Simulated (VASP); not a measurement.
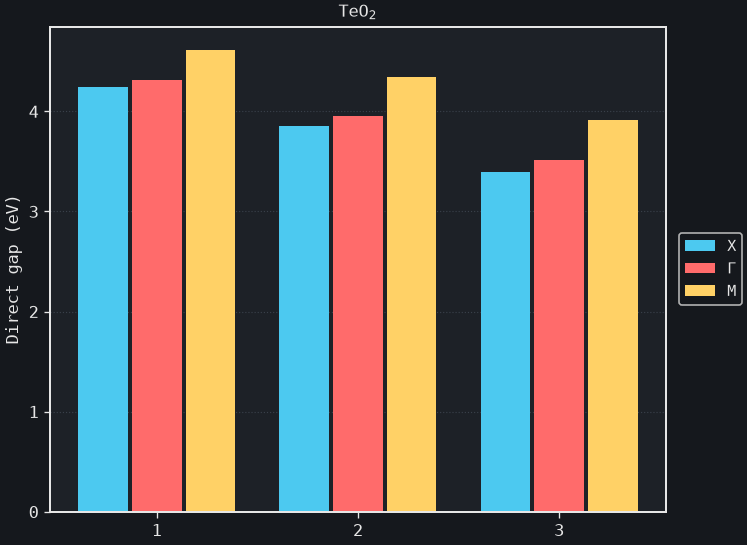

Direct gap at each named k point, by several methods on one cell of TeO₂, space group P4_12_12 (No. 92), 12 atoms in the cell; a = 4.816 Å, c = 7.439 Å (tetragonal axes). All runs are without spin-orbit coupling and carry no moments. The smallest gap is indirect or lies off these points.

### Which column is which method? They are PBEsol, TB-mBJ and r2SCAN.

1 is TB-mBJ; 2 is r2SCAN; 3 is PBEsol.

```
method  program  X (eV)  Γ (eV)  M (eV)
PBEsol     VASP    3.39    3.51    3.91
r2SCAN     VASP    3.85    3.95    4.34
TB-mBJ     VASP    4.24    4.31    4.61
```

### Does TB-mBJ open these direct gaps by one amount over PBEsol?

The shifts are +0.85 eV at X, +0.80 eV at Γ and +0.70 eV at M, and at points that aren't plotted +0.89 eV (Z), +0.78 eV (R) and +0.81 eV (A): over the named points that both runs hold, a spread of 0.19 eV on a mean of 0.81 eV, so one shift describes them only roughly.

Settings. PBEsol: VASP PAW PBE potentials, release 64 (Te, O), 4×4×4 k mesh, 520 eV cutoff, Gaussian smearing of 0.02 eV (VASP 6.6.1). r2SCAN: VASP PAW PBE potentials, release 64 (Te, O), 4×4×4 k mesh, 520 eV cutoff, Gaussian smearing of 0.02 eV (VASP). TB-mBJ: VASP PAW PBE potentials, release 64 (Te, O), 4×4×4 k mesh, 520 eV cutoff, Gaussian smearing of 0.02 eV (VASP 6.6.1).

The PAW data sets were made with another functional. Spin-orbit coupling is left out, which matters for Te. The cell was derived from a database entry in an earlier step, so it needn't be the measured one. LDA, GGA and most meta-GGA functionals understate gaps. TB-mBJ: this is a model potential built to give gaps, with no total energy. Over all k points computed the smallest gap is 2.85 eV in PBEsol, 3.29 eV in r2SCAN and 3.67 eV in TB-mBJ.

Wall time of the runs with 12 atoms in the input: PBEsol band structure, 7.1 min; TB-mBJ band structure, 12 min; r2SCAN band structure, 20 min. They ran on one MPI rank of Intel Xeon Platinum 8488C (Sapphire Rapids). Launch command: `mpirun -np 1 vasp_std > vasp.out`. The times give a sense of scale, and aren't a controlled comparison. The hosts were shared with other jobs.
